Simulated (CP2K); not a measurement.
**NbW: 6 runs along one coordinate**

System: NbW (2 atoms in the cell).
Method: Kohn-Sham DFT of a periodic cell, PBEsol, GTH-PBE with UZH-TZVP basis, no spin polarisation (CP2K 2026.2).

The 6 runs differ only in the geometry, by an even scaling of the cell at fixed fractional positions. The structure derives from a Materials Project entry.

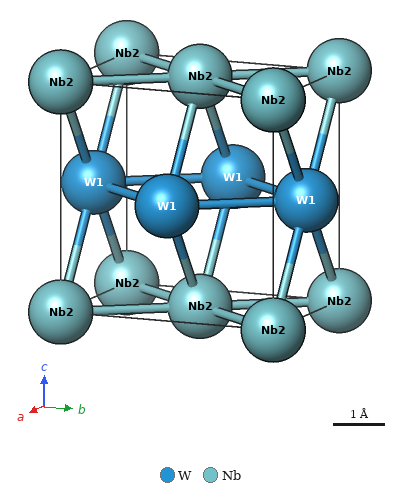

Figure 1. The structure of run 4 (ball-and-stick view of the cell 2 times as large as that of the calculation, set on its symmetry axes, seen slightly off an axis; atoms are numbered from 1 in the order of the input). An atom can appear more than once, as a periodic image.

**Input of run 4**
```
&GLOBAL
  PROJECT nbw_eos
  RUN_TYPE ENERGY_FORCE
  PRINT_LEVEL LOW
&END GLOBAL
&FORCE_EVAL
  METHOD QS
  STRESS_TENSOR ANALYTICAL
  &DFT
    BASIS_SET_FILE_NAME BASIS_MOLOPT_UZH
    POTENTIAL_FILE_NAME POTENTIAL_UZH
    WFN_RESTART_FILE_NAME previous-RESTART.kp
    &MGRID
      CUTOFF 450
      REL_CUTOFF 60
      NGRIDS 5
    &END MGRID
    &QS
      METHOD GPW
      EPS_DEFAULT 1.0E-10
    &END QS
    &KPOINTS
      SCHEME MONKHORST-PACK 10 10 6
      GAMMA_CENTERED T
      SYMMETRY T
      SYMMETRY_BACKEND SPGLIB
    &END KPOINTS
    &SCF
      SCF_GUESS RESTART
      EPS_SCF 1.0E-6
      MAX_SCF 100
      ADDED_MOS 16
      CHOLESKY OFF
      EPS_EIGVAL 1.0E-7
      &DIAGONALIZATION ON
        ALGORITHM STANDARD
      &END DIAGONALIZATION
      &MIXING ON
        METHOD BROYDEN_MIXING
        ALPHA 0.4
        BETA 1.5
        NBUFFER 8
      &END MIXING
      &SMEAR ON
        METHOD FERMI_DIRAC
        ELECTRONIC_TEMPERATURE [K] 580.226
      &END SMEAR
    &END SCF
    &XC
      &XC_FUNCTIONAL
        &GGA_X_PBE_SOL
        &END GGA_X_PBE_SOL
        &GGA_C_PBE_SOL
        &END GGA_C_PBE_SOL
      &END XC_FUNCTIONAL
    &END XC
    &PRINT
      &KPOINTS ON
      &END KPOINTS
      &MULLIKEN ON
      &END MULLIKEN
      &MO ON
        ENERGIES T
        OCCUPATION_NUMBERS T
        &EACH
          QS_SCF 0
        &END EACH
        ADD_LAST NUMERIC
      &END MO
    &END PRINT
  &END DFT
  &SUBSYS
    &CELL
      A 2.8087220546 0.0000000000 0.0000000000
      B -0.9211425003 2.6533782381 0.0000000000
      C 0.0000000000 0.0000000000 4.6289491584
      PERIODIC XYZ
    &END CELL
    &COORD
      W   0.9437897772 1.3266891191 2.3144745792
      Nb  0.0000000000 0.0000000000 0.0000000000
    &END COORD
    &KIND W
      BASIS_SET TZVP-MOLOPT-PBE-GTH-q14
      POTENTIAL GTH-PBE-q14
    &END KIND
    &KIND Nb
      BASIS_SET TZVP-MOLOPT-PBE-GTH-q13
      POTENTIAL GTH-PBE-q13
    &END KIND
    &PRINT
      &ATOMIC_COORDINATES ON
      &END ATOMIC_COORDINATES
      &CELL ON
      &END CELL
      &SYMMETRY ON
      &END SYMMETRY
    &END PRINT
  &END SUBSYS
  &PRINT
    &FORCES ON
    &END FORCES
    &STRESS_TENSOR ON
    &END STRESS_TENSOR
  &END PRINT
&END FORCE_EVAL
```

Command:
```bash
OMP_NUM_THREADS=1 cp2k.psmp -i nbw_eos.inp -o nbw_eos.out
```

Lattice vectors (Å) and fractional positions of run 4:
```
   2.808722    0.000000    0.000000
  -0.921143    2.653378    0.000000
   0.000000    0.000000    4.628949
W   0.500000  0.500000  0.500000
Nb  0.000000  0.000000  0.000000
```

Run 5 differs from it as follows:
```diff
-      A 2.8087220546 0.0000000000 0.0000000000
-      B -0.9211425003 2.6533782381 0.0000000000
-      C 0.0000000000 0.0000000000 4.6289491584
+      A 2.8269610205 0.0000000000 0.0000000000
+      B -0.9271241127 2.6706084497 0.0000000000
+      C 0.0000000000 0.0000000000 4.6590081120
-      W   0.9437897772 1.3266891191 2.3144745792
+      W   0.9499184539 1.3353042248 2.3295040560
```

**Results, with one run withheld**

```tsv
run	volume per atom (Å³)	free energy per atom, from the lowest run given (meV)	pressure (GPa)
1	15.896	19.17	10.30
2	16.234	3.69	4.44
3	16.572	0.00	−0.84
4	17.249	23.32	−9.89
5	17.587	?	?
6	17.925	81.05	−17.21
```

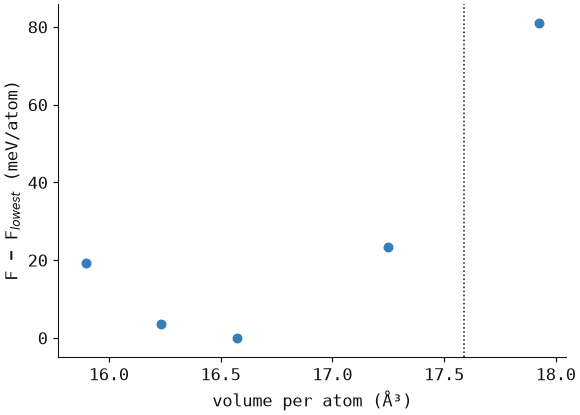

Figure 2. Free energy per atom of the runs given; the dotted line marks run 5.

Fit the runs given and predict run 5.

A cubic polynomial in V^(−2/3) (the Birch–Murnaghan form), fitted to the 5 runs given, misses them by at most 0.01 meV per atom. With x = V^(−2/3) − 0.15276 Å⁻², it reads F = 2.3367 − 3478.9 x + 1.2129e+06 x² + 5.791e+05 x³ (meV per atom). At run 5 it gives 48.33 meV per atom, and the run itself gives 48.32. The slope of the fit gives a pressure −dF/dV of −13.75 GPa there, and the run prints −13.74 GPa. The fit has its minimum at 16.516 Å³ per atom, where V d²F/dV² gives 249 GPa. Cell shape and fractional positions are held, so this is the stiffness under even scaling; the relaxed bulk modulus wasn't computed.

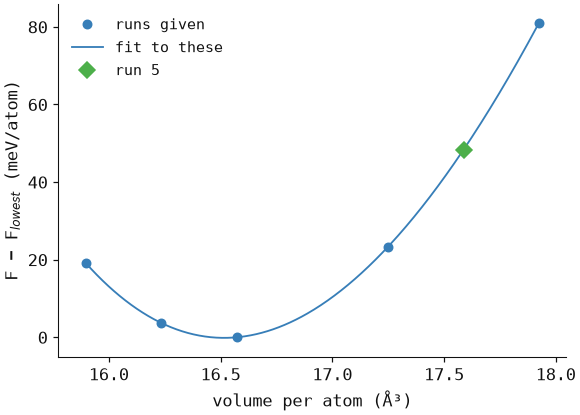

Figure 3. The fit and the withheld run.

**Some lines of the output (run 5)**
```
[...]
 CELL| Volume [angstrom^3]:                                            35.174141
 CELL_REF| Volume [angstrom^3]:                                        35.174141
                        Smear method:                                FERMI_DIRAC
  Step     Update method      Time    Convergence         Total energy    Change
  Fermi energy:                                                 0.51654291810701
  Total energy:                                              -124.63013477023732
  Total energy (extrapolated to T->0):                       -124.62987946700868
 MO| E(Fermi):            0.516543 a.u.         14.055848 eV
```

Notes: Spin–orbit coupling is left out, which matters for W.

Timing: 6 timed runs behind this (PBEsol single point; inputs of 2 atoms) took 1.7 to 2.5 min of wall time each (median 2.2 min), on one thread of Intel Xeon Platinum 8488C (Sapphire Rapids). The hosts were shared with other jobs.
